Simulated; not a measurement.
Y16Zr: several calculations on one system

### Relaxation

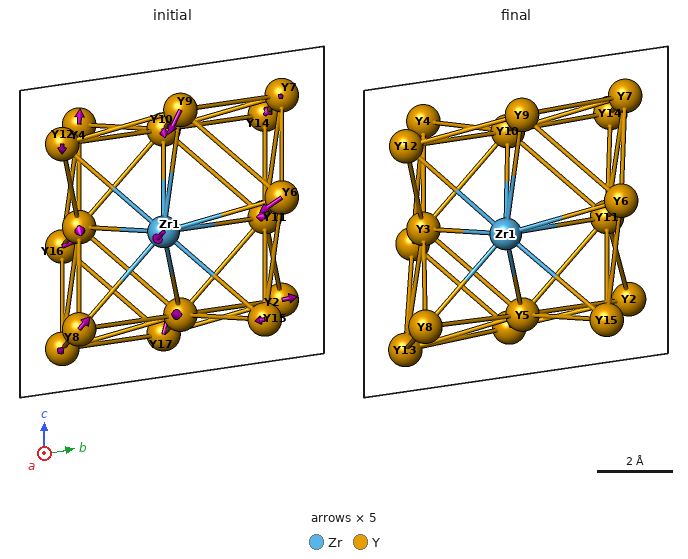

The structure of a defect cell of composition Y$_{16}$Zr before (left) and after (right) a relaxation, at one scale. The purple arrows give the displacements, 5 times their true length.

A ball-and-stick model of the cell of the calculation, seen along the a axis.

Case: Zr after trading places with the vacancy, charge +0, atoms relaxed.

Level of theory: DFT PBEsol, scalar-relativistic, plane waves, PAW. (plane-wave cutoff 420 eV; k-point mesh 3 × 3 × 3; occupations gaussian; smearing width 0.1 eV; no spin polarisation; atoms relaxed in a fixed cell; force threshold 0.02 eV/Å; at most 60 steps)

Q: Describe what moved and what it gained.

A: Over 3 accepted moves (4 points after the start) the energy falls by 0.289 eV per cell of the calculation. Largest force component: 0.51 eV/Å at the start, 0.011 eV/Å at the end. The line search rejected the trial step at point 3 of the run, counted from 0. The largest moves, 0.19 Å, are those of Y16 and Y17. Y17 goes roughly along [−1 1 3]. By element the largest moves are Y 0.19 Å, Zr 0.15 Å. The cell stays as it was. Some distances before and after: Y10–Y17 3.598 → 3.823 Å, Zr1–Y3 3.481 → 3.292 Å, Zr1–Y8 3.481 → 3.301 Å, Y16–Y17 3.598 → 3.432 Å.

Limits of the set-up: the periodic images lie only 8.4 Å apart, so the values are limited by the cell's size.

### Relaxation

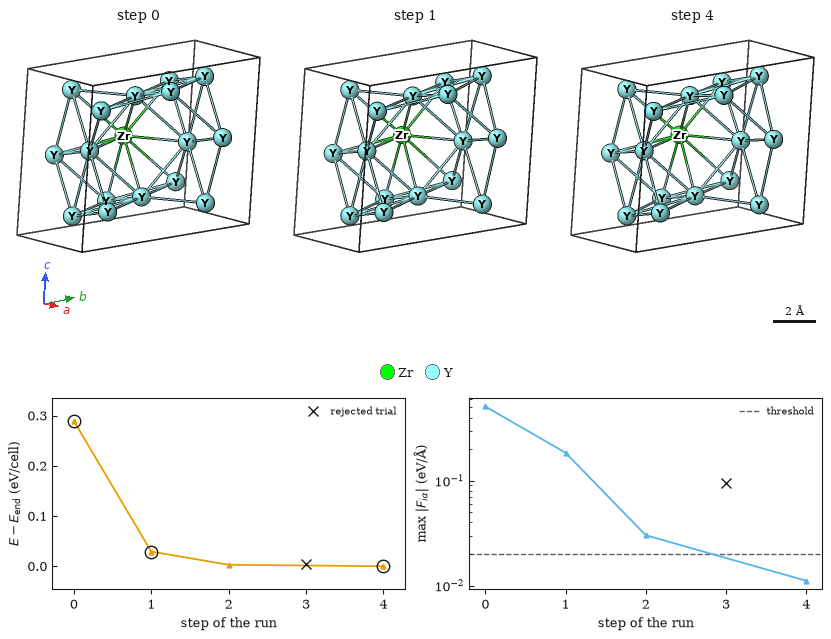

Frames of a relaxation of a defect cell of composition Y16Zr, marked on the history of the run. A ball-and-stick model of the cell of the calculation, seen slightly off an axis.

Case: Zr on a Y site beside a Y vacancy, charge +0, atoms relaxed.

Method: DFT PBEsol, scalar-relativistic, plane waves, PAW.

Input file:
```yaml
crystal:
  lattice:
    - [5.3962749318, 3.1155407844, 5.5857601107]
    - [-5.3962749317, 3.1155407845, 5.5857601107]
    - [0.0, -6.2310815689, 5.5857601107]
  atoms:
    - { symbol: Zr, position: [0.1944444444, 0.5277777778, 0.5277777778] }
    - { symbol: "Y", position: [0.1944444444, 0.8611111111, 0.1944444444] }
    - { symbol: "Y", position: [0.5277777778, 0.1944444444, 0.5277777778] }
    - { symbol: "Y", position: [0.1944444444, 0.1944444444, 0.8611111111] }
    - { symbol: "Y", position: [0.5277777778, 0.5277777778, 0.1944444444] }
    - { symbol: "Y", position: [0.8611111111, 0.8611111111, 0.5277777778] }
    - { symbol: "Y", position: [0.5277777778, 0.8611111111, 0.8611111111] }
    - { symbol: "Y", position: [0.8611111111, 0.1944444444, 0.1944444444] }
    - { symbol: "Y", position: [0.8611111111, 0.5277777778, 0.8611111111] }
    - { symbol: "Y", position: [0.4722222222, 0.4722222222, 0.8055555556] }
    - { symbol: "Y", position: [0.4722222222, 0.8055555556, 0.4722222222] }
    - { symbol: "Y", position: [0.8055555556, 0.1388888889, 0.8055555556] }
    - { symbol: "Y", position: [0.4722222222, 0.1388888889, 0.1388888889] }
    - { symbol: "Y", position: [0.1388888889, 0.8055555556, 0.8055555556] }
    - { symbol: "Y", position: [0.8055555556, 0.8055555556, 0.1388888889] }
    - { symbol: "Y", position: [0.1388888889, 0.1388888889, 0.4722222222] }
    - { symbol: "Y", position: [0.1388888889, 0.4722222222, 0.1388888889] }
basis:
  ecutwfc: 420
  xc_grid: 2
kpoints:
  mp_grid: { grid: [3, 3, 3], shift: [0.0, 0.0, 0.0] }
hamiltonian:
  xc: pbesol
scf:
  occupations: { method: gaussian, width: 0.1 }
output:
  forces: true
  stress: false
  eigenvalues: true
  write_density: true
  write_potential: true
  elf: true
  volumetric_format: npy
relax:
  adjacent_minimum: "off"
  f_tol: 0.02
  max_steps: 60
```

Launched with:
```bash
dft run input.yaml --threads 4 --pin off --max-ram 8192MiB --backend cpu --events-out ev --progress --plain --runs-dir out
```

What happens along the run?

The largest moves, 0.19 Å, are those of Y6 and Y9. Y9 goes roughly along [1 −1 −3]. By element the largest moves are Y 0.19 Å, Zr 0.15 Å. The lattice vectors keep their values. Among the contacts that change: Y3–Y6 3.598 → 3.823 Å, Zr1–Y10 3.481 → 3.292 Å, Zr1–Y14 3.481 → 3.301 Å, Y6–Y9 3.598 → 3.432 Å. After 3 accepted moves (4 points after the start) the energy has fallen by 0.289 eV per cell of the calculation. Largest force component: 0.51 eV/Å at the start, 0.011 eV/Å at the end. The line search rejected the trial step at point 3 of the run, counted from 0. From step 0 to 1: Y atoms move most (0.14 Å), energy −0.260 eV per cell of the calculation. From step 1 to 4: Y atoms move most (0.06 Å), energy −29.2 meV per cell of the calculation.

Limits of the set-up: the periodic images lie only 8.4 Å apart, so the values are limited by the cell's size.

### Path

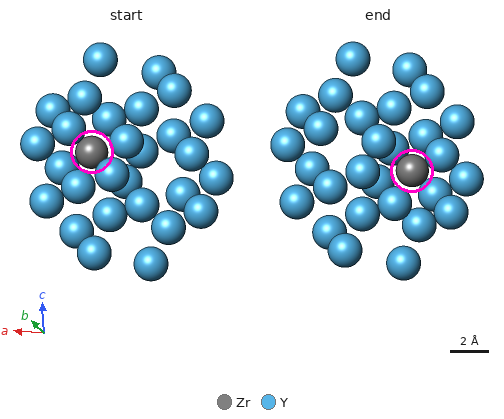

The two relaxed end points of a path for a defect cell of composition Y16Zr (17 atoms in the cell). Style: spheres-only. Shown: the atoms within 6.1 Å of the middle of the path, from a free direction. The moving atom is ringed, with any periodic copies.

Computed with DFT PBEsol, scalar-relativistic, plane waves, PAW.

The input:
```yaml
crystal:
  lattice:
    - [5.3962749318, 3.1155407844, 5.5857601107]
    - [-5.3962749317, 3.1155407845, 5.5857601107]
    - [0.0, -6.2310815689, 5.5857601107]
  atoms:
    - { symbol: Zr, position: [0.2081252441, 0.5337742723, 0.5337742723] }
    - { symbol: "Y", position: [0.1960872377, 0.8613130127, 0.2014438646] }
    - { symbol: "Y", position: [0.5225469379, 0.2003808476, 0.5267776238] }
    - { symbol: "Y", position: [0.1960872377, 0.2014438646, 0.8613130127] }
    - { symbol: "Y", position: [0.5225469379, 0.5267776238, 0.2003808476] }
    - { symbol: "Y", position: [0.8704314824, 0.8400866071, 0.5220564354] }
    - { symbol: "Y", position: [0.530574385, 0.8639672372, 0.8639672372] }
    - { symbol: "Y", position: [0.8573546839, 0.1891614336, 0.1891614336] }
    - { symbol: "Y", position: [0.8704314824, 0.5220564354, 0.8400866071] }
    - { symbol: "Y", position: [0.4630856984, 0.4785630328, 0.8043416374] }
    - { symbol: "Y", position: [0.4630856984, 0.8043416374, 0.4785630328] }
    - { symbol: "Y", position: [0.8074175251, 0.1280419277, 0.8048321874] }
    - { symbol: "Y", position: [0.4734831159, 0.1408922574, 0.1408922574] }
    - { symbol: "Y", position: [0.140071689, 0.797920577, 0.797920577] }
    - { symbol: "Y", position: [0.8074175251, 0.8048321874, 0.1280419277] }
    - { symbol: "Y", position: [0.1328487818, 0.1539671847, 0.4802576391] }
    - { symbol: "Y", position: [0.1328487818, 0.4802576391, 0.1539671847] }
basis:
  ecutwfc: 420
  xc_grid: 2
kpoints:
  mp_grid: { grid: [3, 3, 3], shift: [0.0, 0.0, 0.0] }
hamiltonian:
  xc: pbesol
scf:
  occupations: { method: gaussian, width: 0.1 }
output:
  forces: true
neb:
  images: 5
  f_tol: 0.05
  max_iterations: 70
  order_check: false
  final_atoms:
    - { symbol: Zr, position: [-0.2081263479, 0.4662254185, 0.4662254185] }
    - { symbol: "Y", position: [0.1925830787, 0.871959258, 0.1951678152] }
    - { symbol: "Y", position: [0.5369142217, 0.195657357, 0.521436555] }
    - { symbol: "Y", position: [0.1925830787, 0.1951678152, 0.871959258] }
    - { symbol: "Y", position: [0.5369142217, 0.521436555, 0.195657357] }
    - { symbol: "Y", position: [0.8671520084, 0.8460317239, 0.5197418775] }
    - { symbol: "Y", position: [0.5265169491, 0.8591074224, 0.8591074224] }
    - { symbol: "Y", position: [0.8599287557, 0.2020793106, 0.2020793106] }
    - { symbol: "Y", position: [0.8671520084, 0.5197418775, 0.8460317239] }
    - { symbol: "Y", position: [0.4774524211, 0.4732221953, 0.7996186085] }
    - { symbol: "Y", position: [0.4774524211, 0.7996186085, 0.4732221953] }
    - { symbol: "Y", position: [0.8039124756, 0.1386866644, 0.7985560381] }
    - { symbol: "Y", position: [0.4694261846, 0.1360330287, 0.1360330287] }
    - { symbol: "Y", position: [0.1426451557, 0.8108394831, 0.8108394831] }
    - { symbol: "Y", position: [0.8039124756, 0.7985560381, 0.1386866644] }
    - { symbol: "Y", position: [0.1295682237, 0.1599147636, 0.4779447024] }
    - { symbol: "Y", position: [0.1295682237, 0.4779447024, 0.1599147636] }
```

Command:
```bash
dft run input.yaml --threads 4 --pin off --max-ram 8192MiB --backend cpu --events-out ev --progress --plain --runs-dir out
```

**What barrier does the band find between them, and by what path?**

The barrier is about 1.32 eV in both directions, with image 3 at the top; the ends have the same energy. The Zr atom travels furthest, 3.77 Å from end to end, roughly along [−3 0 −1], on a straight line. At the highest image its nearest neighbour (Y) is 3.14 Å away, against 3.29 Å at the start, and the surrounding atoms stand up to 0.24 Å off the mean of their end positions. The band converged in 4 iterations, with a climbing image at the top.

Energies of the converged images:

| image | path (Å) | E (eV) |
| --- | --- | --- |
| 0 | 0.00 | 0.000 |
| 1 | 0.67 | 0.366 |
| 2 | 1.34 | 0.958 |
| 3 | 2.01 | 1.322 |
| 4 | 2.67 | 0.958 |
| 5 | 3.34 | 0.366 |
| 6 | 4.01 | 0.000 |

The geometry at the top of the path:

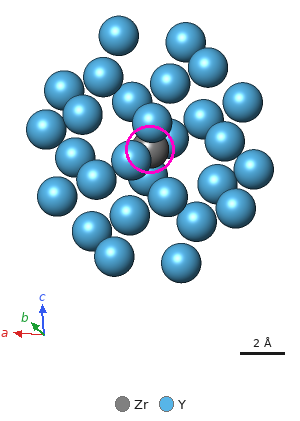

Limits of the set-up: the periodic images lie only 8.4 Å apart, so the values are limited by the cell's size.

The run took 15 min on 4 threads of Intel(R) Xeon(R) Processor @ 2.50GHz (Skylake/Cascade Lake) (shared host), peak memory 4.5 GiB.
